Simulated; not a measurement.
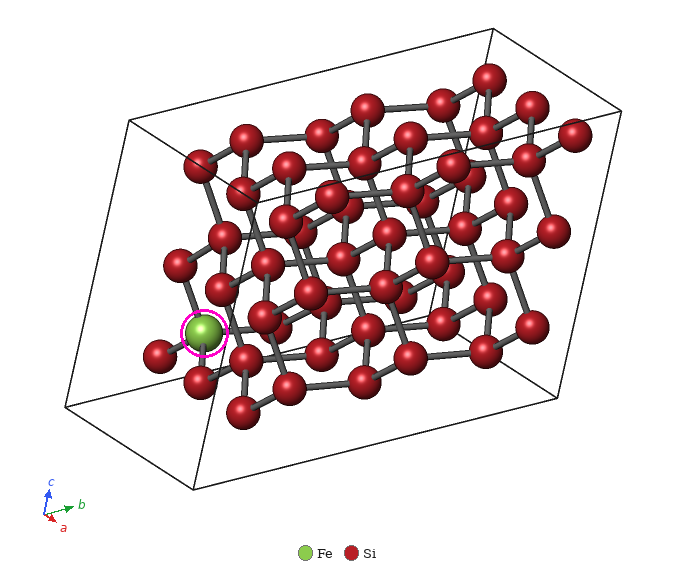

This ball-and-stick model is shown slightly off an axis. The parallelepiped is the simulation cell.

Cell: a = 11.51 Å, b = 11.51 Å, c = 11.51 Å, α = 60.00°, β = 60.00°, γ = 60.00°.

The composition is FeSi$_{53}$.

Q: Lattice type?

A: Face-centred cubic.

Q: What sits at the ringed site, and what is around it?

A: It is the only iron atom in the cell, bonded to four Si in a tetrahedral arrangement at about 2.2 Å.

Q: Does the bonding give isolated units, chains, sheets or a framework?

A: The bonds build a three-dimensional framework.

Starting structure: a structure as deposited in the Crystallography Open Database, repeated into a supercell with a point defect put in. The atoms were relaxed in a fixed cell with DFT, PBE, plane-wave PAW, scalar-relativistic.

Timing: a run of the calculation behind this (54 atoms in its input) needed 1.8 min (wall time) on 4 threads of Arm Neoverse V2, with a peak memory of 4.3 GiB. The host was shared, so the time is rough. The program was a development build.
